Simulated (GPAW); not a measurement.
# MoS2 (P6_3/mmc) in GPAW: notebook, part 2 of 2

GPAW 26.7.0. The steps go on from the part before.

### Step 3. Band structure, PBEsol

Contents of run.py:

```python
from ase.dft.bandgap import bandgap
from ase.io import read, write
from ase.units import GPa
from gpaw import GPAW, PW, setup_paths

setup_paths.insert(0, '.')

atoms = read('POSCAR')

calc = GPAW(mode=PW(600),
            xc='PBEsol',
            kpts={'size': (10, 10, 3), 'gamma': True},
            occupations={'name': 'fermi-dirac', 'width': 0.05},
            nbands=46,
            convergence={'density': 1e-05, 'energy': 1e-05},
            maxiter=150,
            txt='gpaw.txt')
atoms.calc = calc
energy = atoms.get_potential_energy()
forces = atoms.get_forces()
stress = atoms.get_stress()
calc.write('gs.gpw')
write('result.traj', atoms)
print(f'Energy: {energy:.6f} eV')
print('Forces (eV/A):')
print(forces.round(4))
print('Stress (GPa):', (stress / GPa).round(3))
print('Fermi level:', round(calc.get_fermi_level(), 4), 'eV')
print(f'Gap: {bandgap(calc)[0]:.4f} eV, direct: {bandgap(calc, direct=True)[0]:.4f} eV')

path = atoms.cell.bandpath('GMKGALHA,LM,KH', npoints=100, eps=1e-4)
bs_calc = calc.fixed_density(kpts=path, symmetry='off', nbands=69,
                             convergence={'bands': 'CBM+6.0', 'eigenstates': 1e-6}, txt='bands.txt')
bs = bs_calc.band_structure()
bs.write('bs.json')
print(f'Gap on the path: {bandgap(bs_calc)[0]:.4f} eV')
```

Contents of POSCAR:

```
MoS2
1.0
    3.1690000000      0.0000000000      0.0000000000
   -1.5845000000      2.7444345046      0.0000000000
    0.0000000000      0.0000000000     12.3240000000
Mo S
2 4
Direct
    0.6666666667      0.3333333333      0.7500000000
    0.3333333333      0.6666666667      0.2500000000
    0.6666666667      0.3333333333      0.3770000000
    0.3333333333      0.6666666667      0.8770000000
    0.6666666667      0.3333333333      0.1230000000
    0.3333333333      0.6666666667      0.6230000000
```

Potentials or basis: PAW data sets generated in the run's folder for this functional, pw.

Started as:

```bash
gpaw-setup -f PBEsol Mo S
OMP_NUM_THREADS=1 python run.py
```

gpaw.txt:

```text
__  _  _
 | _ |_)|_||  |
 |__||  | ||/\| - 26.7.0

Input parameters:
  mode=PW(ecut=600.0),
  convergence={'density': 1e-05, 'energy': 1e-05},
  kpts=MonkhorstPack(size=(10, 10, 3), gamma=True),
  maxiter=150,
  nbands=46,
  occupations=Occupations(name='fermi-dirac', width=0.05),
  xc=XC(name='PBEsol')

Diagonalizing LCAO Hamiltonian
Converting LCAO to pw mode

        S

           Mo
        S

           S
        Mo

           S

Atoms  # Å, Bohr magnetons
|   | symbol |         x |        y |         z |    initial magnetic moments |
|---|--------|-----------|----------|-----------|-----------------------------|
| 0 |     Mo |  1.584500 | 0.914812 |  9.243000 | ( 0.0000,  0.0000,  0.0000) |
| 1 |     Mo | -0.000000 | 1.829623 |  3.081000 | ( 0.0000,  0.0000,  0.0000) |
| 2 |      S |  1.584500 | 0.914812 |  4.646148 | ( 0.0000,  0.0000,  0.0000) |
| 3 |      S | -0.000000 | 1.829623 | 10.808148 | ( 0.0000,  0.0000,  0.0000) |
| 4 |      S |  1.584500 | 0.914812 |  1.515852 | ( 0.0000,  0.0000,  0.0000) |
| 5 |      S | -0.000000 | 1.829623 |  7.677852 | ( 0.0000,  0.0000,  0.0000) |

Unit cell  # Å
| periodic |         x |        y |         z |   lengths |     angles |
|----------|-----------|----------|-----------|-----------|------------|
|      yes |  3.169000 | 0.000000 |  0.000000 |  3.169000 |  90.000000 |
|      yes | -1.584500 | 2.744435 |  0.000000 |  3.169000 |  90.000000 |
|      yes |  0.000000 | 0.000000 | 12.324000 | 12.324000 | 120.000000 |

Number of symmetries: 12
Symmetry operations  # r_c * U_cc + t_c -> r_c
|    | kind |            matrix            |
|----|------|------------------------------|
|  0 |  σ   |  1, 1, 0,  0,-1, 0,  0, 0, 1 |
|  1 |  S6  |  1, 1, 0, -1, 0, 0,  0, 0,-1 |
|  2 |  E   |  1, 0, 0,  0, 1, 0,  0, 0, 1 |
|  3 |  C2  |  1, 0, 0, -1,-1, 0,  0, 0,-1 |
|  4 |  C2  |  0, 1, 0,  1, 0, 0,  0, 0,-1 |
|  5 |  C3  |  0, 1, 0, -1,-1, 0,  0, 0, 1 |
|  6 |  S6  |  0,-1, 0,  1, 1, 0,  0, 0,-1 |
|  7 |  σ   |  0,-1, 0, -1, 0, 0,  0, 0, 1 |
|  8 |  σ   | -1, 0, 0,  1, 1, 0,  0, 0, 1 |
|  9 |  i   | -1, 0, 0,  0,-1, 0,  0, 0,-1 |
| 10 |  C3  | -1,-1, 0,  1, 0, 0,  0, 0, 1 |
| 11 |  C2  | -1,-1, 0,  0, 1, 0,  0, 0,-1 |

BZ-sampling:
  Number of BZ points: 300
  Number of IBZ points: 36

  Monkhorst-Pack size: [10, 10, 3]
  Monkhorst-Pack shift: [0.05, 0.05, 0.0]

K-points  # in reciprocal-cell coordinates
|     |                                coordinates |     weight |
|-----|--------------------------------------------|------------|
|   0 | (  0.00000000,   0.00000000,   0.00000000) | 0.00333333 |
|   1 | (  0.00000000,   0.00000000,   0.33333333) | 0.00666667 |
[... 82 lines left out ...]
    Using partial waves for S as LCAO basis

Reference energy: -263510.219787  # eV

eigensolver:
  PPCG
  Converge bands: occupied
  niter=2

density mixing:
  MSR1-Mixer
  Pratt-step length: 0.05
  Maximum mixing coefficient: 0.75
  Old densities: 10
  SVD Regularization: 0.005
  Good broyden scale: 1.0
  Trust region scale: 1.0
  Backstep threshold: 4.0
  History deletion threshold: 6.0
  Fourier metric: weight=20.0, sigma=0.015

occupation numbers:
  Fermi-Dirac:
    width: 0.0500  # eV

poisson solver:
  ecut: 4800.0  # eV

xc functional:
  name: PBEsol with 2 nearest neighbor stencil

convergence criteria:
- Maximum integral of absolute [dens]ity change: 1e-05 electrons / valence electron
- Maximum [total energy] change in last 3 cyles: 1e-05 eV / valence electron
- Maximum integral of absolute [eigenst]ate change: 4e-08 eV^2 / valence electron
maximum number of iterations: 150

SCF iterations
|iter     | |      energy | eigst |  dens |
|---------|-|-------------|-------|-------|
|iter:   1| |  -50.375947 | +0.58 |       |
|iter:   2| |  -49.583491 | -1.13 | -0.99 |
|iter:   3| |  -47.582927 | -1.13 | -1.06 |
|iter:   4| |  -47.438093 | -1.95 | -1.46 |
|iter:   5| |  -47.428373 | -2.60 | -1.78 |
|iter:   6| |  -47.423305 | -3.16 | -2.06 |
|iter:   7| |  -47.417704 | -4.09 | -2.51 |
|iter:   8| |  -47.417590 | -5.32 | -3.07 |
|iter:   9| |  -47.417595c| -6.34 | -3.58 |
|iter:  10| |  -47.417595c| -7.72c| -4.39 |
|iter:  11| |  -47.417595c| -8.21c| -5.03c|

Converged in 11 steps
Energy contributions relative to reference atoms: (reference = -263510.219787)

Energy contributions:
  Kinetic:          -9.478517
  Coulomb:          -3.830503
  Zero:             -0.193804
  External:          0.000000
  Xc:              -33.914770
  Entropy:          -0.000004
  Spinorbit:         0.000000
  ----------------------------
  Free energy:     -47.417597
  Extrapolated:    -47.417595

dipole moment: (0.000001, 0.000002, 0.000007)  # |e|*Ang

Fermi level: 8.475
Eigenvalues  # (at kpt = [0.000, 0.000, 0.000])
| band index |      eig [eV] | occ [0-2] |
|------------|---------------|-----------|
|          0 |       -53.392 |     2.000 |
|        ... |               |           |
|         18 |         4.840 |     2.000 |
|         19 |         5.930 |     2.000 |
|         20 |         5.930 |     2.000 |
|         21 |         5.977 |     2.000 |
|         22 |         5.977 |     2.000 |
|         23 |         6.908 |     2.000 |
[... 8 lines left out ...]
|         32 |        10.532 |     0.000 |
|         33 |        10.532 |     0.000 |
|        ... |               |           |
|         45 |        20.437 |     0.000 |

Gap: 0.878 eV
Transition (v -> c):
  (s=0, k=0, n=25, [0.00, 0.00, 0.00]) -> (s=0, k=16, n=26, [0.40, -0.20, 0.00])
Direct/indirect transitions are different
Direct gap: 1.849 eV
Transition at: (s=0, k=24, n=25, [0.40, 0.30, 0.00])

Forces  # eV/Ang
|        x |        y |        z |
|----------|----------|----------|
|  0.00000 | -0.00000 | -0.00010 |  # Mo   0
| -0.00000 |  0.00000 |  0.00010 |  # Mo   1
| -0.00000 |  0.00000 | -0.31281 |  # S    2
| -0.00000 |  0.00000 | -0.31238 |  # S    3
| -0.00000 |  0.00000 |  0.31238 |  # S    4
|  0.00000 |  0.00000 |  0.31281 |  # S    5

Stress tensor  # eV/Ang^3
|        x |         y |         z |
|----------|-----------|-----------|
| 0.021097 | -0.000000 |  0.000000 |
| 0.000000 |  0.021097 | -0.000000 |
| 0.000000 | -0.000000 |  0.015342 |

# Writing to gs.gpw (mode='')
```

bands.txt:

```text
Diagonalizing LCAO Hamiltonian
Converting LCAO to pw mode
convergence criteria:
- Maximum integral of absolute [eigenst]ate change: 1e-06 eV^2 / valence electron
maximum number of iterations: 150

SCF iterations
|iter     | |      energy | eigst |  dens |
|---------|-|-------------|-------|-------|
|iter:   1| |             | +1.01 |       |
[... 106 lines left out ...]
         [0.5       , 0.        , 0.5       ],
         [0.5       , 0.        , 0.33333333],
         [0.5       , 0.        , 0.16666667],
         [0.5       , 0.        , 0.        ],
         [0.33333333, 0.33333333, 0.        ],
         [0.33333333, 0.33333333, 0.16666667],
         [0.33333333, 0.33333333, 0.33333333],
         [0.33333333, 0.33333333, 0.5       ]])),
  maxiter=150,
  nbands=69,
  occupations=Occupations(name='fermi-dirac', width=0.05),
  symmetry=Symmetry(point_group=False, time_reversal=False),
  xc=XC(name='PBEsol')
```

Wall time 5.8 min (1 thread of Arm Neoverse V2, shared host); peak memory 0.83 GiB.

What came out:

```
Free energy             : -47.4176 eV
Pressure                : -3.1 GPa
Largest force           : 0.313 eV/Å
Band gap on the k mesh  : 0.88 eV, indirect (least direct gap 1.85 eV)
Band gap along the path : 0.83 eV, indirect (least direct gap 1.64 eV)
```

Forces on the atoms (eV/Å):
```
Mo   0.000  0.000  0.000
Mo   0.000  0.000  0.000
S    0.000  0.000 -0.313
S    0.000  0.000 -0.312
S    0.000  0.000  0.312
S    0.000  0.000  0.313
```

Levels at the corners of the path, in eV from the valence-band top:
```
point  band 22  band 23  band 24  band 25  band 26  band 27  band 28  band 29  band 30  band 31
    Γ    -2.11    -2.11    -1.18    -1.16     0.00     2.09     2.09     2.12     2.12     2.27
    M    -2.46    -1.72    -1.52    -1.42    -1.29     1.57     1.61     1.95     2.23     2.78
    K    -3.81    -2.67    -2.67    -0.79    -0.62     1.02     1.02     1.77     2.80     2.80
    Γ    -2.11    -2.11    -1.18    -1.16     0.00     2.09     2.09     2.12     2.12     2.27
    A    -2.13    -2.13    -2.13    -0.27    -0.27     2.10     2.10     2.10     2.10     2.37
    L    -2.60    -1.62    -1.62    -1.35    -1.35     1.59     1.59     2.10     2.10     3.15
    H    -3.44    -2.84    -2.84    -0.71    -0.71     1.02     1.02     2.25     2.25     2.85
    A    -2.13    -2.13    -2.13    -0.27    -0.27     2.10     2.10     2.10     2.10     2.37
    L    -2.60    -1.62    -1.62    -1.35    -1.35     1.59     1.59     2.10     2.10     3.15
    M    -2.46    -1.72    -1.52    -1.42    -1.29     1.57     1.61     1.95     2.23     2.78
    K    -3.81    -2.67    -2.67    -0.79    -0.62     1.02     1.02     1.77     2.80     2.80
    H    -3.44    -2.84    -2.84    -0.71    -0.71     1.02     1.02     2.25     2.25     2.85
```

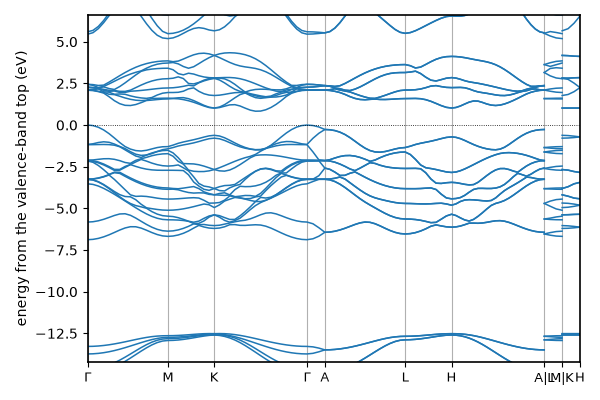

Bands along the path. Deeper bands lie below the picture.

Caveat: this functional lacks dispersion, which binds the layers, so the pressure and a relaxed spacing across them are unreliable.

### Step 4. Dielectric tensor, PBE+U

Contents of run.py:

```python
import numpy as np
from ase import Atoms
from ase.dft.bandgap import bandgap
from ase.io import write
from gpaw import GPAW, PW
from gpaw.response.df import DielectricFunction

atoms = Atoms(['Mo', 'Mo', 'S', 'S', 'S', 'S'],
              cell=[[3.169, 0.0, 0.0],
                    [-1.5845, 2.7444345046, 0.0],
                    [0.0, 0.0, 12.324]],
              scaled_positions=[[0.6666666667, 0.3333333333, 0.75],
                                [0.3333333333, 0.6666666667, 0.25],
                                [0.6666666667, 0.3333333333, 0.377],
                                [0.3333333333, 0.6666666667, 0.877],
                                [0.6666666667, 0.3333333333, 0.123],
                                [0.3333333333, 0.6666666667, 0.623]],
              pbc=True)

calc = GPAW(mode=PW(450),
            xc='PBE',
            kpts={'size': (8, 8, 2), 'gamma': True},
            occupations={'name': 'fermi-dirac', 'width': 0.001},
            setups={'Mo': ':d,4.0'},
            nbands=46,
            convergence={'density': 1e-06},
            maxiter=150,
            txt='gpaw.txt')
atoms.calc = calc
energy = atoms.get_potential_energy()
calc.write('gs.gpw')
write('result.traj', atoms)
print(f'Energy: {energy:.6f} eV')
print('Fermi level:', round(calc.get_fermi_level(), 4), 'eV')
print(f'Gap: {bandgap(calc)[0]:.4f} eV, direct: {bandgap(calc, direct=True)[0]:.4f} eV')

for size in [(12, 12, 3)]:
    name = 'x'.join(str(n) for n in size)
    dense = calc.fixed_density(kpts={'size': size, 'gamma': True},
                               nbands=80, convergence={'bands': 74, 'eigenstates': 1e-7},
                               update_fermi_level=True, txt=f'dense-{name}.txt')
    dense.write(f'{name}.gpw', mode='all')
    df = DielectricFunction(f'{name}.gpw', frequencies=np.array([0.0]), hilbert=False, eta=0.001,
                            ecut=80, nbands=74, intraband=False, txt=f'df-{name}.txt')
    for xc in ['RPA']:
        for direction in ['x', 'y', 'z', [0, 1, 1], [1, 0, 1], [1, 1, 0]]:
            e0, e = df.get_macroscopic_dielectric_constant(xc=xc, direction=direction)
            print(f'{name} {xc} {direction}: {e0:.4f} without, {e:.4f} with local fields')
```

Potentials or basis: GPAW PAW data sets (gpaw-data 1.2.1), pw.

Started as:

```bash
OMP_NUM_THREADS=1 python run.py
```

gpaw.txt:

```text
__  _  _
 | _ |_)|_||  |
 |__||  | ||/\| - 26.7.0

Input parameters:
  mode=PW(ecut=450.00000000000006),
  convergence={'density': 1e-06},
  kpts=MonkhorstPack(size=(8, 8, 2), gamma=True),
  maxiter=150,
  nbands=46,
  occupations=Occupations(name='fermi-dirac', width=0.001),
  setups={'Mo': ':d,4.0'},
  xc=XC(name='PBE')

Diagonalizing LCAO Hamiltonian
Converting LCAO to pw mode

        S

           Mo
        S

           S
        Mo

           S

Atoms  # Å, Bohr magnetons
|   | symbol |         x |        y |         z |    initial magnetic moments |
|---|--------|-----------|----------|-----------|-----------------------------|
| 0 |     Mo |  1.584500 | 0.914812 |  9.243000 | ( 0.0000,  0.0000,  0.0000) |
| 1 |     Mo | -0.000000 | 1.829623 |  3.081000 | ( 0.0000,  0.0000,  0.0000) |
| 2 |      S |  1.584500 | 0.914812 |  4.646148 | ( 0.0000,  0.0000,  0.0000) |
| 3 |      S | -0.000000 | 1.829623 | 10.808148 | ( 0.0000,  0.0000,  0.0000) |
| 4 |      S |  1.584500 | 0.914812 |  1.515852 | ( 0.0000,  0.0000,  0.0000) |
| 5 |      S | -0.000000 | 1.829623 |  7.677852 | ( 0.0000,  0.0000,  0.0000) |

Unit cell  # Å
| periodic |         x |        y |         z |   lengths |     angles |
|----------|-----------|----------|-----------|-----------|------------|
|      yes |  3.169000 | 0.000000 |  0.000000 |  3.169000 |  90.000000 |
[... 140 lines left out ...]
    width: 0.0010  # eV

poisson solver:
  ecut: 3600.0000000000005  # eV

xc functional:
  name: PBE with 2 nearest neighbor stencil

convergence criteria:
- Maximum integral of absolute [dens]ity change: 1e-06 electrons / valence electron
- Maximum [total energy] change in last 3 cyles: 0.0005 eV / valence electron
- Maximum integral of absolute [eigenst]ate change: 4e-08 eV^2 / valence electron
maximum number of iterations: 150

SCF iterations
|iter     | |      energy | eigst |  dens |
|---------|-|-------------|-------|-------|
|iter:   1| |  -37.141019 | +0.50 |       |
|iter:   2| |  -36.340839 | -1.17 | -0.98 |
|iter:   3| |  -34.288536 | -1.12 | -1.05 |
|iter:   4| |  -34.156976 | -1.91 | -1.45 |
|iter:   5| |  -34.161675 | -2.62 | -1.76 |
|iter:   6| |  -34.165488c| -3.09 | -2.04 |
|iter:   7| |  -34.160688c| -4.06 | -2.51 |
|iter:   8| |  -34.161729c| -4.88 | -2.97 |
|iter:   9| |  -34.162596c| -4.94 | -3.29 |
|iter:  10| |  -34.162709c| -5.21 | -3.59 |
|iter:  11| |  -34.162723c| -6.59 | -3.99 |
|iter:  12| |  -34.162725c| -7.47c| -4.48 |
|iter:  13| |  -34.162725c| -7.49c| -4.86 |
|iter:  14| |  -34.162725c| -8.09c| -5.31 |
|iter:  15| |  -34.162725c| -8.55c| -5.84 |
|iter:  16| |  -34.162725c| -9.10c| -6.41c|

Converged in 16 steps
Energy contributions relative to reference atoms: (reference = -263698.624853)

Energy contributions:
  Kinetic:          -0.762123
  Coulomb:         -11.364463
  Zero:             -0.335971
  External:          0.000000
  Xc:              -21.700167
  Entropy:          -0.000000
  Spinorbit:         0.000000
  ----------------------------
  Free energy:     -34.162725
  Extrapolated:    -34.162725

dipole moment: (0.000001, 0.000002, 0.000007)  # |e|*Ang

Fermi level: 9.066
Eigenvalues  # (at kpt = [0.000, 0.000, 0.000])
| band index |      eig [eV] | occ [0-2] |
|------------|---------------|-----------|
|          0 |       -53.495 |     2.000 |
|        ... |               |           |
|         18 |         4.949 |     2.000 |
|         19 |         6.140 |     2.000 |
|         20 |         6.140 |     2.000 |
|         21 |         6.189 |     2.000 |
|         22 |         6.189 |     2.000 |
|         23 |         6.820 |     2.000 |
[... 8 lines left out ...]
|         32 |        10.621 |     0.000 |
|         33 |        10.621 |     0.000 |
|        ... |               |           |
|         45 |        20.595 |     0.000 |

Gap: 1.112 eV
Transition (v -> c):
  (s=0, k=0, n=25, [0.00, 0.00, 0.00]) -> (s=0, k=8, n=26, [0.38, -0.12, 0.00])
Direct/indirect transitions are different
Direct gap: 1.682 eV
Transition at: (s=0, k=12, n=25, [0.38, 0.38, 0.00])
# Writing to gs.gpw (mode='')
```

Run time: 6.4 min. Hardware: 1 thread of Arm Neoverse V1, shared host; peak memory 0.56 GiB.

What came out:

```yaml
Free_energy: -34.1627 eV
Band_gap_on_the_k_mesh: 1.11 eV, indirect (least direct gap 1.68 eV)
Electronic_dielectric_tensor_diagonal: 13.69, 13.69, 5.92
```

Electronic dielectric tensor:
```
13.69  0.00  0.00
 0.00 13.69  0.00
 0.00  0.00  5.92
```

Caveat: the long-wavelength limit can be off by several per cent where d states take part; response on these states lacks terms of the Hamiltonian; an odd mesh through Γ misses points on the zone boundary, where band edges often lie; this functional lacks dispersion, which binds the layers, so the pressure and a relaxed spacing across them are unreliable.

### Step 5. Summary

| task | level | potentials or basis | U | k mesh | cutoff (eV) | smearing | band path | band points | response ecut | response k mesh | response bands | gap on the mesh (eV) | pressure (GPa) | largest force (eV/Å) |
| --- | --- | --- | --- | --- | --- | --- | --- | --- | --- | --- | --- | --- | --- | --- |
| band structure | LDA | the program's PAW data sets (release 1.2.1) made for this functional, pw | - | 10 × 10 × 3 | 600 | fermi-dirac 0.05 eV | GMKGALHA,LM,KH | 100 | - | - | - | 0.85 | -6.1 | 0.53 |
| band structure | PBEsol | PAW data sets generated in the run's folder for this functional, pw | - | 10 × 10 × 3 | 600 | fermi-dirac 0.05 eV | GMKGALHA,LM,KH | 100 | - | - | - | 0.88 | -3.1 | 0.31 |
| dielectric tensor | PBE+U | GPAW PAW data sets (gpaw-data 1.2.1), pw | Mo d U = 4.0 eV | 8 × 8 × 2 | 450 | fermi-dirac 0.001 eV | - | - | 80 eV | 12 × 12 × 3 | 74 | 1.11 | - | - |

Alike in all rows: no spin polarisation; cell as given.

Caveats: this functional lacks dispersion, which binds the layers, so the pressure and a relaxed spacing across them are unreliable (some runs); the long-wavelength limit can be off by several per cent where d states take part (some runs); response on these states lacks terms of the Hamiltonian (some runs); an odd mesh through Γ misses points on the zone boundary, where band edges often lie (some runs).

Total energies depend on the potentials used, so only differences within one code and one set of settings carry meaning.

### Step 6. Comparison with measurements

Step 2. A measured gap of MoS2 is 1.3 eV (indirect; 300 K; “Multiwavelength excitation Raman Scattering Analysis of bulk and 2 dimensional MoS2: Vibrational properties of atomically thin MoS2 layers”, 2015, arxiv:1506.03228); the calculated 0.80 eV misses it by -0.50 eV. Spin-orbit coupling on Mo is left out. The value is that of LDA, without temperature or zero-point motion. Semilocal functionals fall short of measured gaps as a rule.

Step 3. Measured gap of MoS2: 1.3 eV (indirect; 300 K; “Multiwavelength excitation Raman Scattering Analysis of bulk and 2 dimensional MoS2: Vibrational properties of atomically thin MoS2 layers”, 2015, arxiv:1506.03228). This calculation gives 0.83 eV (-0.47 eV). Spin-orbit coupling on Mo is left out. The value is that of PBEsol, without temperature or zero-point motion. Semilocal functionals fall short of measured gaps as a rule.

Step 4. Measured gap of MoS2: 1.3 eV (indirect; 300 K; “Multiwavelength excitation Raman Scattering Analysis of bulk and 2 dimensional MoS2: Vibrational properties of atomically thin MoS2 layers”, 2015, arxiv:1506.03228). This calculation gives 1.11 eV (-0.19 eV). Spin-orbit coupling on Mo is left out. The value is that of PBE+U on a finite k mesh, which can miss the band edges, without temperature or zero-point motion.
